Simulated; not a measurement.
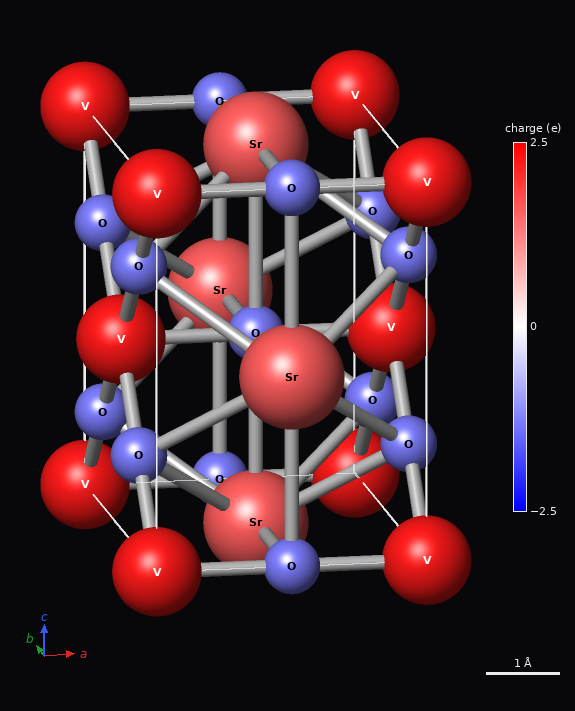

This ball-and-stick model is shown slightly off an axis. The cell (the run's own, in a reduced setting) is drawn as a box. The atoms of this SrVO3 cell are coloured by their Bader charge.

Computational set-up: DFT, PAW plane waves, PBE+U, wavefunction cutoff 420 eV, k-points about 0.29 Å⁻¹ apart, Methfessel-Paxton smearing of 0.072 eV, U_eff = 5.03 eV on V d, collinear spins. The state is antiferromagnetic. The pressure of the cell is 17 GPa.

Which element is the most positive, and which the most negative?

Answer. Most positive: V; most negative: O. Charges: about Sr +1.6 e; V +2.2 e; O -1.3 e.

About the cell: it is a structure as deposited in the Crystallography Open Database, scaled to 96.3 % of the listed volume, and it is unrelaxed. A calculation with the program used it as input.

At this level of theory the cell isn't at rest (compressed, at 17 GPa and forces up to 0.6 eV/Å), so its distances can differ from those at equilibrium, the more so the softer the solid, and its magnetic state may change on relaxation.

Time and hardware: the run behind this (10 atoms in its input) needed 2.3 min of wall time on 2 threads (processor not recorded). The program was a development build.
